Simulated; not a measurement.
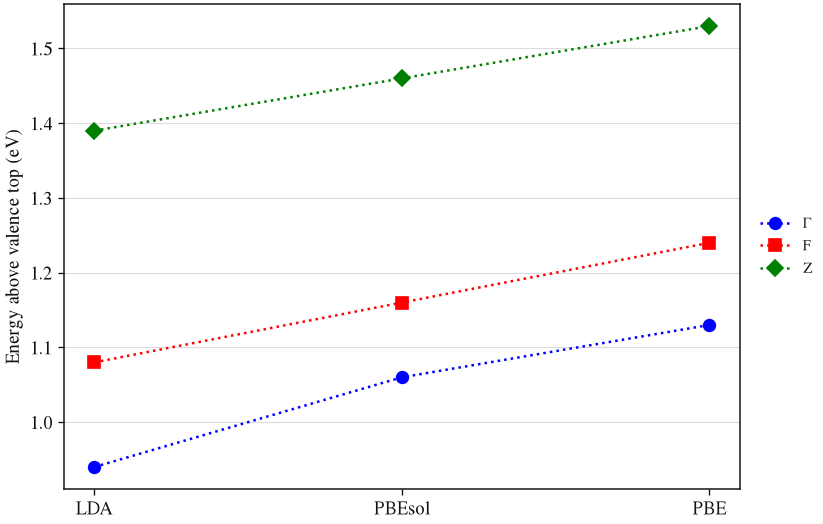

Lowest conduction level at each named k point, counted from the valence-band top at Γ, by several methods on one cell of Ga₂AsP, space group R3m, 4 atoms in the primitive cell, volume scaled by a factor 0.98; a = 3.904 Å, c = 19.123 Å (hexagonal axes). All runs are without spin-orbit coupling and carry no moments. In reduced coordinates of the cell that was run, F is (0.5, 0.5, 0) and Z is (0.5, 0.5, 0.5). The cell is at 4 GPa in PBE.

```
method  program  Γ (eV)  F (eV)  Z (eV)
   LDA  unnamed    0.94    1.08    1.39
PBEsol  unnamed    1.06    1.16    1.46
   PBE  unnamed    1.13    1.24    1.53
```

**One method is left out: r2SCAN. Predict its row. It was run as: r2SCAN, built-in PAW, 8×8×8 k mesh, 500 eV cutoff, Fermi-Dirac smearing of 0.05 eV.**

A meta-GGA of this kind opens the gap over the LDA and GGA values shown, the highest of which is 1.13 eV (PBE) at Γ. r2SCAN gives 1.57 eV at Γ, 1.59 eV at F and 1.91 eV at Z, which is +0.44 eV from PBE at Γ.

**Does r2SCAN shift these levels rigidly from PBE?**

The shifts are +0.44 eV at Γ, +0.35 eV at F and +0.38 eV at Z, and at points that aren't plotted +0.30 eV (L): over the named points that both runs hold, a spread of 0.14 eV on a mean of 0.37 eV, so one shift describes them only roughly.

**How do the methods rank at Γ?**

From low to high: LDA 0.94, PBEsol 1.06, PBE 1.13, r2SCAN 1.57 eV.

Settings. LDA: built-in PAW, 8×8×8 k mesh, 420 eV cutoff, Fermi-Dirac smearing of 0.05 eV. PBEsol: built-in PAW, 8×8×8 k mesh, 420 eV cutoff, Fermi-Dirac smearing of 0.05 eV. PBE: built-in PAW, 8×8×8 k mesh, 420 eV cutoff, Fermi-Dirac smearing of 0.05 eV.

Spin-orbit coupling is left out, which matters for As. LDA, GGA and most meta-GGA functionals understate gaps. The cell comes from a database of computed structures, and whether it is the stable form of this composition wasn't checked. LDA, PBEsol and r2SCAN: the PAW data sets were made with another functional. In reduced coordinates of the cell that was run, L is (0.5, 0, 0).

Wall times with 4 atoms in the input: LDA single point, 8.7 s; PBE single point, 8.8 s; PBEsol single point, 12 s; r2SCAN single point, 25 s. They ran on one thread of Intel Xeon at 2.3 GHz. Launch command: `dft run input.yaml --threads 1 --pin off --max-ram 3584MiB --backend cpu --events-out ev --progress --plain --runs-dir out`. The times give a sense of scale, and aren't a controlled comparison. The hosts were shared, and the program was a development build.
